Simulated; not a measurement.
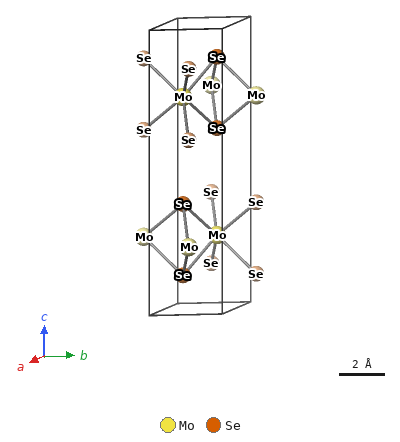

**Figure 1.** The structure as given in the input (ball-and-stick view of the cell of the calculation, seen slightly off an axis; neighbours outside the cell are drawn fainter). An atom can appear more than once, as a periodic image. Near neighbours in the periodic cell (some may lie outside the picture): Mo has 6 Se at 2.49 Å; Se has 3 Mo at 2.49 Å.

Single-point calculation of MoSe2

System: MoSe2 (6 atoms in the cell).
Method: DFT PBEsol, scalar-relativistic, plane waves, PAW, spin-polarised.

The structure derives from an entry of the Crystallography Open Database. Figures and captions count atoms from 1; the log counts them from 0 in places.

## Input
```yaml
crystal:
  lattice:
    - [3.2879993385, 0.0, 0.0]
    - [-1.6439996693, 2.8474909548, 0.0]
    - [0.0, 0.0, 12.9]
  atoms:
    - { symbol: Mo, position: [0.3333333333, 0.6666666667, 0.25], spin: 1.0 }
    - { symbol: Mo, position: [0.6666666667, 0.3333333333, 0.75], spin: 1.0 }
    - { symbol: Se, position: [0.3333333333, 0.6666666667, 0.625] }
    - { symbol: Se, position: [0.6666666667, 0.3333333333, 0.125] }
    - { symbol: Se, position: [0.3333333333, 0.6666666667, 0.875] }
    - { symbol: Se, position: [0.6666666667, 0.3333333333, 0.375] }
basis:
  ecutwfc: 420
kpoints:
  mp_grid: { grid: [6, 6, 2] }
hamiltonian:
  xc: pbesol
scf:
  occupations: { method: gaussian, width: 0.1 }
  lower_state_search: "off"
output:
  forces: true
  stress: true
  eigenvalues: true
  populations: true
magnetization:
  spin_polarized: true
```

Launch command:
```bash
dft run input.yaml --threads 4 --pin off --max-ram 10240MiB --backend cpu --events-out ev --progress --plain --runs-dir out
```

## What the program printed
```
Engine: dft, x86_64-unknown-linux-gnu
Pseudopotentials: kind: paw
Pseudopotential: Mo, paw, valence charge 14, recommended cutoff 420 eV (normal), Mo.paw
Pseudopotential: Se, paw, valence charge 16, recommended cutoff 420 eV (normal), Se.paw
Functional definition: PBEsol
  exchange = pbesol_x
  correlation = pbesol_c
Crystal: 6 atoms, lattice volume = 120.777 Å³
Basis set: ecut = 420 eV, 2395 PW (Γ), exchange–correlation on 48×48×180 points (8 copies of the dense FFT grid, shifted against one another)
Bands: 57, of which v1, the nominal top of the filled ones, is band 46 counted from 1 (45 counted from 0)
Symmetry: 24 space group operations
Space group: P63/mmc (ITA 194), of the structure as read, at distance tolerance 4.9e-5 Å
Magnetic group: BNS 194.263 (UNI 1493), of the structure as read, at distance tolerance 4.9e-5 Å
k-points: 14 of 72
Non-local potential: Mo, projectors of the file, l = 0: 3, l = 1: 2, l = 2: 2, l = 3: 1
Non-local potential: Se, projectors of the file, l = 0: 2, l = 1: 2, l = 2: 3, l = 3: 1
PAW form: soft (Blöchl's): semilocal exchange-correlation on the pseudo side does not see the compensation charge
PAW frozen core: Mo, regenerated for the run's functional, and the local potential with it (the file was generated under x = pbe(κ = 0.804, μ = 0.2195149727645171), c = pbe(β = 0.06672455060314922))
PAW frozen core: Se, regenerated for the run's functional, and the local potential with it (the file was generated under x = pbe(κ = 0.804, μ = 0.2195149727645171), c = pbe(β = 0.06672455060314922))
PAW one-centre angular grid: Mo, 590 points (default); XC on 64 Gauss nodes
PAW one-centre angular grid: Se, 590 points (default); XC on 64 Gauss nodes
Initial density: superposition of atomic densities (chi_scale 0.1, normalization cell)
Starting moments: Σ|m| = 2 μB on 2 of 6 sites
Initial wavefunctions: pseudopotential atomic-orbital guess
Functional: x = pbesol(κ = 0.804, μ = 0.12345679012345678), c = pbesol(β = 0.046)
SCF iter   1: F=—  HF=-31497.711474 eV  |F-HF|=—  |Δ(HF+E_count)|=         —  Δρ=5.59e-2 (↑5.59e-2 ↓2.44e-2)  dr2=8.08e0  dr2_m=7.26e-1  M=0.000 μB ∫|m|=0.497 μB  β_m=0.30  ethr=3.10e-3  ⟨swp⟩=6.1  Hψ=5614  notcnv=0
preconditioner: auto → Resta (q_TF=auto, 2.607 Å⁻¹)  ε∞=5.4  [insulator: Δε(μ)=0.421 eV  Ē_g=9.684 eV  σ=0.100 eV  W_gap=1.00  n_scr=40 (ndim 8)  ℏωp=20.3 eV  f_vac=0.027  D(μ)=0.00/eV (n_scr^D=0)  ε∞_Penn≈5.4]
spin=Collinear: Resta preconditioning applied to the charge; magnetization (m = ρ↑ − ρ↓) channel mixes plain (no charge-response kernel on spin).
SCF iter   2: F=—  HF=-31496.368682 eV  |F-HF|=—  |Δ(HF+E_count)|=    1.34e0  Δρ=3.03e-2 (↑3.03e-2 ↓1.80e-2)  dr2=1.62e0  dr2_m=3.66e-1  M=0.000 μB ∫|m|=0.445 μB  β_m=0.30  ethr=3.10e-3  ⟨swp⟩=2.2  Hψ=2356  notcnv=0  defer=88
SCF iter   3: F=—  HF=-31496.086908 eV  |F-HF|=—  |Δ(HF+E_count)|=   2.82e-1  Δρ=1.63e-2 (↑1.63e-2 ↓1.55e-2)  dr2=6.52e-1  dr2_m=1.92e-1  M=0.000 μB ∫|m|=0.373 μB  β_m=0.30  ethr=1.76e-3  ⟨swp⟩=2.0  Hψ=2034  notcnv=0  defer=88
SCF iter   4: F=—  HF=-31495.965630 eV  |F-HF|=—  |Δ(HF+E_count)|=   1.21e-1  Δρ=1.11e-2 (↑1.11e-2 ↓8.87e-3)  dr2=5.19e-2  dr2_m=1.04e-1  M=0.000 μB ∫|m|=0.296 μB  β_m=0.30  ethr=7.08e-4  ⟨swp⟩=2.0  Hψ=2243  notcnv=0  defer=86
SCF iter   5: F=—  HF=-31495.977415 eV  |F-HF|=—  |Δ(HF+E_count)|=   1.18e-2  Δρ=7.95e-3 (↑6.61e-3 ↓7.95e-3)  dr2=1.18e-2  dr2_m=5.70e-2  M=0.000 μB ∫|m|=0.238 μB  β_m=0.30  ethr=5.64e-5  ⟨swp⟩=2.0  Hψ=2242  notcnv=0  defer=84
SCF iter   6: F=—  HF=-31495.987772 eV  |F-HF|=—  |Δ(HF+E_count)|=   1.04e-2  Δρ=5.84e-3 (↑5.84e-3 ↓4.90e-3)  dr2=2.68e-3  dr2_m=3.17e-2  M=0.000 μB ∫|m|=0.189 μB  β_m=0.30  ethr=1.28e-5  ⟨swp⟩=2.1  Hψ=2242  notcnv=0  defer=84
SCF iter   7: F=—  HF=-31495.993537 eV  |F-HF|=—  |Δ(HF+E_count)|=   5.76e-3  Δρ=4.10e-3 (↑3.92e-3 ↓4.10e-3)  dr2=6.33e-4  dr2_m=1.77e-2  M=0.000 μB ∫|m|=0.151 μB  β_m=0.30  ethr=2.92e-6  ⟨swp⟩=2.0  Hψ=2263  notcnv=0  defer=84
Mixer restart at iter 7: flushing history
spin-set hold released at iteration 7 (site moments contracting): the magnetisation degrees of freedom join the quasi-Newton model from the next iteration; the mixer history was flushed
SCF iter   8: F=—  HF=-31495.996963 eV  |F-HF|=—  |Δ(HF+E_count)|=   3.43e-3  Δρ=3.02e-3 (↑3.02e-3 ↓3.01e-3)  dr2=2.29e-4  dr2_m=9.99e-3  M=0.000 μB ∫|m|=0.121 μB  β_m=0.65  ethr=6.88e-7  ⟨swp⟩=2.0  Hψ=1744  notcnv=0  defer=84
SCF iter   9: F=—  HF=-31496.002151 eV  |F-HF|=—  |Δ(HF+E_count)|=   5.19e-3  Δρ=5.44e-4 (↑1.40e-4 ↓5.44e-4)  dr2=1.06e-3  dr2_m=8.21e-5  M=0.000 μB ∫|m|=0.021 μB  β_m=0.56  ethr=2.49e-7  ⟨swp⟩=2.7  Hψ=2946  notcnv=0  defer=84
SCF iter  10: F=—  HF=-31496.002066 eV  |F-HF|=—  |Δ(HF+E_count)|=   8.47e-5  Δρ=1.95e-4 (↑1.95e-4 ↓1.64e-4)  dr2=1.17e-5  dr2_m=3.43e-5  M=0.000 μB ∫|m|=0.013 μB  β_m=0.78  ethr=2.49e-7  ⟨swp⟩=2.1  Hψ=2216  notcnv=0  defer=84
SCF iter  11: F=—  HF=-31496.002127 eV  |F-HF|=—  |Δ(HF+E_count)|=   6.02e-5  Δρ=4.78e-5 (↑4.30e-5 ↓4.78e-5)  dr2=2.70e-6  dr2_m=2.02e-6  M=0.000 μB ∫|m|=0.003 μB  β_m=0.89  ethr=1.27e-8  ⟨swp⟩=2.0  Hψ=2830  notcnv=0  defer=84
SCF iter  12: F=—  HF=-31496.002132 eV  |F-HF|=—  |Δ(HF+E_count)|=   5.45e-6  Δρ=4.95e-6 (↑4.89e-6 ↓4.95e-6)  dr2=2.32e-7  dr2_m=3.38e-9  M=0.000 μB ∫|m|=0.000 μB  β_m=0.95  ethr=2.93e-9  ⟨swp⟩=2.1  Hψ=2210  notcnv=0  defer=84
iter 13 did not close the SCF: its close was put off for a magnetic moment that had not settled (scf_convergence_deferred on its scf_iter line)
SCF iter  13: F=-31496.002132 eV  HF=-31496.002132 eV  |F-HF|=3.37e-8  |Δ(HF+E_count)|=   2.67e-7  Δρ=1.92e-6 (↑1.92e-6 ↓1.59e-6)  dr2=1.42e-8  dr2_m=1.26e-9  M=-0.000 μB ∫|m|=0.000 μB  β_m=0.81  ethr=1.09e-10  ⟨swp⟩=10.6  Hψ=6931  notcnv=0
iter 14 did not close the SCF: its close was put off for a magnetic moment that had not settled (scf_convergence_deferred on its scf_iter line)
SCF iter  14: F=-31496.002132 eV  HF=-31496.002132 eV  |F-HF|=2.24e-9  |Δ(HF+E_count)|=   9.61e-9  Δρ=8.64e-7 (↑8.22e-7 ↓8.64e-7)  dr2=1.57e-9  dr2_m=5.05e-10  M=-0.000 μB ∫|m|=0.000 μB  β_m=0.90  ethr=1.54e-11  ⟨swp⟩=2.0  Hψ=4928  notcnv=0
SCF iter  15: F=-31496.002132 eV  HF=-31496.002132 eV  |F-HF|=1.09e-11  |Δ(HF+E_count)|=   2.91e-9  Δρ=1.36e-7 (↑1.17e-7 ↓1.36e-7)  dr2=4.88e-11  dr2_m=1.04e-11  M=0.000 μB ∫|m|=0.000 μB  ethr=1.71e-12  ⟨swp⟩=1.0  Hψ=3823  notcnv=0
WARN: the starting moments were not kept: the SCF closed with an absolute magnetisation of 6.2e-6 μB, where they sum to 2 μB in size (2 sites). That is at most 0.1 of that sum. Measured as dr2_m measures the in/out step, that magnetisation stands 1.6e-12 eV from none, at or under the dr2_threshold of 1.0e-7 eV: it is no larger than a step whose dr2_m would equal this threshold. The system may hold no moment; this SCF shows only that its start led to no more than that. To try another start: raise the starting moments (crystal.atoms[].spin, magnetization.per_species, magnetization.initial_magnetization, or on a non-collinear deck that types none of these the spinor_matrix: blocks that start its atoms; where the total moment is fixed, keep their sum and leave initial_magnetization as it is; typed ones take the place of any that the run laid by itself, positive ones on a crystal's lanthanoids without a Hubbard term where scf.initial_density.shell_occupations: [] is typed) or, if the notice of its spin-set hold's release reads "site moments contracting" or "site moments show no strong build", lengthen the hold (scf.mixing.spin_hold: { on: { confirm: 4 } }). Each may lead to a state that holds a moment. A second SCF, from the converged charge density, with the starting moments and any scf.initial_density.shell_occupations laid on it anew, would have followed, and was not run: the deck does not ask for one (magnetization.retry_lost_moments is false, the default). To let it run, set magnetization.retry_lost_moments: true and run the deck again, where that key's refused combinations let it; where memory then withholds it, that run's warning says so.
SCF 1 converged in 15 iterations: F = -31496.002132 eV  dr2 = 4.88e-11
  greatest PAW one-centre occupation: 1.000 electrons in one spin orbital (limit 2), on the Se atom at site 5 (counted from 0), in its partial waves of l = 2
```

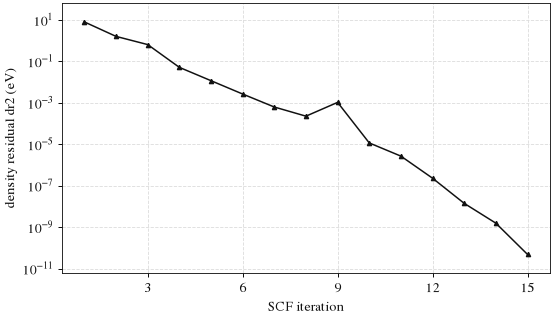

**Figure 2.** Convergence of the self-consistent field: density residual dr2 against the SCF iteration. The residual comes down, with one marked jump up, by a factor of about 5, at step 9.

```
SCF converged after 15 iterations
Magnetization: 0.0000 μB (46.0000 up, 46.0000 down)
Absolute magnetization: 0.0000 μB (∫|ρ↑−ρ↓|, with the PAW one-centre terms)
Spin contamination: 0.0000 ħ² per cell (⟨S²⟩ above its minimum at these occupations)
Per-site moments (μB) at R_I (Å): [(-7.284060633211013e-7, 1.0274316620550379), (-7.284060632918722e-7, 1.0274316620550374), (5.417676412208174e-7, 1.027431662055038), (5.417676412589664e-7, 1.0274316620550379), (5.41767641264133e-7, 1.0274316620550374), (5.417676413680889e-7, 1.0274316620550379)]
Free energy (F): -31496.002132 eV
Harris-Foulkes:  -31496.002132 eV  (|F-HF|=1.09e-11)
Internal energy: -31496.002132 eV  (E = F + TS)
E sigma→0 (E₀):  -31496.002132 eV
Fermi energy:    12.875142 eV
--- Per-component energies (eV) ---
  E_band       = -1640.852213
  E_kinetic    = 1364.250023
  E_local      = -12159.053252  (includes V_loc(G=0)·N_el)
  E_nonlocal   = -2079.507084
  E_hartree    = 5753.970401
  E_xc         = -782.026944
  E_vxc        = -854.441801  (∫ρ·V_xc dr)
  E_paw        = -13759.717886  (= ΣΔE_a)
  E_vpaw       = 579.961529  (= ΣTr[D̂ρ^β])
  E_aug_tail   = -0.002314  (compensation charges beyond the density's cutoff)
  E_ewald      = -9838.367478
  E_core_change = 4.452400  (= ΣΔE_core)
  E_smearing   = -0.000000  (= −TS)
  E_closure    = 0.000000  (closes the sum)
  Σ components = -31496.002132   (vs F -31496.002132, Δ=0.00e0)
--- Forces (eV/Å), atoms counted from 1 ---
  atom   1  Mo    -0.00000000     0.00000000     0.00000000
  atom   2  Mo     0.00000000     0.00000000    -0.00000000
  atom   3  Se    -0.00000000     0.00000000    -0.80158984
  atom   4  Se     0.00000000    -0.00000000    -0.80158984
  atom   5  Se    -0.00000000     0.00000000     0.80158984
  atom   6  Se     0.00000000    -0.00000000     0.80158984
  max |Σ_I F_I| component: 2.22e-16 eV/Å
--- Stress (GPa, compression-positive) ---
        1.291233      -0.000000       0.000000
       -0.000000       1.291233      -0.000000
        0.000000      -0.000000       6.982554
  P = ⅓ Tr σ = 3.1883 GPa (31.883 kbar)
--- Band table (eV; the first three rows and the last of 28) ---
  k-point 0 ↑: bands = ["-48.7430", "-48.7430", "-35.4752", "-35.4752", "-35.4752", "-35.4752", "-35.4747", "-35.4747", "-35.4747", "-35.4747", "-35.4355", "-35.4355", "-35.4353", "-35.4353", "-35.4341", "-35.4341", "-35.4339", "-35.4339", "-35.4196", "-35.4193", "-35.4163", "-35.4161", "-22.9527", "-22.9526", "-22.7639", "-22.7639", "-22.7639", "-22.7639", "-2.6420", "-2.4078", "-1.5253", "-1.1498", "5.7612", "6.7908", "9.1116", "9.5148", "9.5148", "9.5274", "9.5274", "10.5856", "10.5856", "10.6244", "10.6244", "11.3511", "11.5883", "12.4590", "14.8660", "14.8660", "14.9162", "14.9162", "15.1593", "15.1593", "15.3359", "15.3359", "17.5308", "17.9383", "20.2429"]
  k-point 1 ↑: bands = ["-48.7430", "-48.7430", "-35.4752", "-35.4752", "-35.4752", "-35.4752", "-35.4747", "-35.4747", "-35.4747", "-35.4747", "-35.4354", "-35.4354", "-35.4354", "-35.4354", "-35.4340", "-35.4340", "-35.4340", "-35.4340", "-35.4195", "-35.4195", "-35.4162", "-35.4162", "-22.9526", "-22.9526", "-22.7639", "-22.7639", "-22.7639", "-22.7639", "-2.5414", "-2.5414", "-1.3228", "-1.3228", "6.1896", "6.1896", "9.5210", "9.5210", "9.5210", "9.5210", "10.0703", "10.0703", "10.6050", "10.6050", "10.6050", "10.6050", "12.2630", "12.2630", "14.8832", "14.8832", "14.8832", "14.8832", "15.2551", "15.2551", "15.2551", "15.2551", "17.7664", "17.7664", "20.4134"]
  k-point 2 ↑: bands = ["-48.7368", "-48.7368", "-35.4749", "-35.4749", "-35.4748", "-35.4748", "-35.4741", "-35.4740", "-35.4736", "-35.4736", "-35.4357", "-35.4355", "-35.4355", "-35.4354", "-35.4347", "-35.4345", "-35.4342", "-35.4340", "-35.4190", "-35.4188", "-35.4157", "-35.4155", "-22.9364", "-22.9363", "-22.8358", "-22.8358", "-22.7800", "-22.7800", "-2.2586", "-2.0324", "-1.3165", "-0.9807", "6.1945", "7.1956", "8.5605", "8.6603", "8.7229", "9.4679", "9.8878", "9.9208", "10.0345", "10.0893", "10.6437", "11.3280", "11.6245", "11.7697", "14.0341", "14.2901", "14.5997", "14.6354", "14.6567", "14.8307", "15.3347", "15.5081", "19.0479", "19.5045", "20.7637"]
  k-point 13 ↓: bands = ["-48.7150", "-48.7150", "-35.4732", "-35.4732", "-35.4722", "-35.4722", "-35.4719", "-35.4719", "-35.4716", "-35.4716", "-35.4373", "-35.4373", "-35.4360", "-35.4360", "-35.4352", "-35.4352", "-35.4345", "-35.4345", "-35.4172", "-35.4172", "-35.4136", "-35.4136", "-22.9805", "-22.9805", "-22.9384", "-22.9384", "-22.8790", "-22.8790", "-0.4245", "-0.4245", "-0.2807", "-0.2807", "6.6206", "6.6206", "7.2130", "7.2130", "7.7654", "7.7654", "8.1998", "8.1998", "9.1130", "9.1130", "9.8568", "9.8568", "11.8611", "11.8611", "13.3370", "13.3370", "14.6331", "14.6331", "15.1791", "15.1791", "16.4209", "16.4209", "18.5862", "18.5862", "19.4353"]
--- Löwdin populations: 6 sites ---
  site symbol       q [e]    m [muB]
     0     Mo     13.7959    -0.0000
     1     Mo     13.7959    -0.0000
     2     Se     16.0145     0.0000
     3     Se     16.0145     0.0000
     4     Se     16.0145     0.0000
     5     Se     16.0145     0.0000
  spilling = 0.003806 (of n_electrons = 92.000000)
```

## File populations.tsv
```
# site	symbol	l	j	q_up	q_dn
# orbitals = lowdin
# n_electrons = 92.000000
# spilling = 0.003806
0	Mo	0_4S	-	0.984241	0.984241
0	Mo	0_5S	-	0.254284	0.254284
0	Mo	1_4P	-	2.996858	2.996858
0	Mo	2_4D	-	2.662584	2.662585
1	Mo	0_4S	-	0.984241	0.984241
1	Mo	0_5S	-	0.254284	0.254284
1	Mo	1_4P	-	2.996858	2.996858
1	Mo	2_4D	-	2.662584	2.662585
2	Se	0_4S	-	0.902013	0.902013
2	Se	1_4P	-	2.105333	2.105332
2	Se	2_3D	-	4.999901	4.999901
3	Se	0_4S	-	0.902013	0.902013
3	Se	1_4P	-	2.105333	2.105332
3	Se	2_3D	-	4.999901	4.999901
4	Se	0_4S	-	0.902013	0.902013
4	Se	1_4P	-	2.105333	2.105332
4	Se	2_3D	-	4.999901	4.999901
5	Se	0_4S	-	0.902013	0.902013
5	Se	1_4P	-	2.105333	2.105332
5	Se	2_3D	-	4.999901	4.999901
```

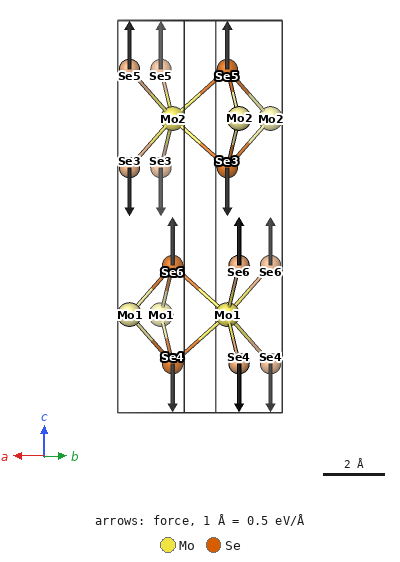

**Figure 3.** Forces on the atoms as black arrows (ball-and-stick view of the cell of the calculation, seen at an oblique angle; neighbours outside the cell are drawn fainter; atoms are numbered from 1 in the order of the input). The largest act on all 4 Se atoms (0.80 eV/Å). The geometry is not a stationary point of this energy.

## Summary

```tsv
quantity	value
outcome	converged
space group (tolerance 0.01 Å)	P6₃/mmc (194)
electrons treated	92
free energy	−31496.0021 eV
Fermi energy	12.875 eV
gap on the k-point mesh	0.85 eV
net moment of the cell	0.00 μB
integrated absolute moment	0.00 μB
pressure	3.19 GPa
largest force (length of the vector)	0.802 eV/Å
hardware	4 threads of Intel Xeon @ 2.50GHz (Skylake/Cascade Lake), 189 GiB of memory available, shared host
wall time	12 s (CPU time 39 s)
peak memory	0.6 GiB
```

## Remarks

The program warns: some starting moments were not kept.
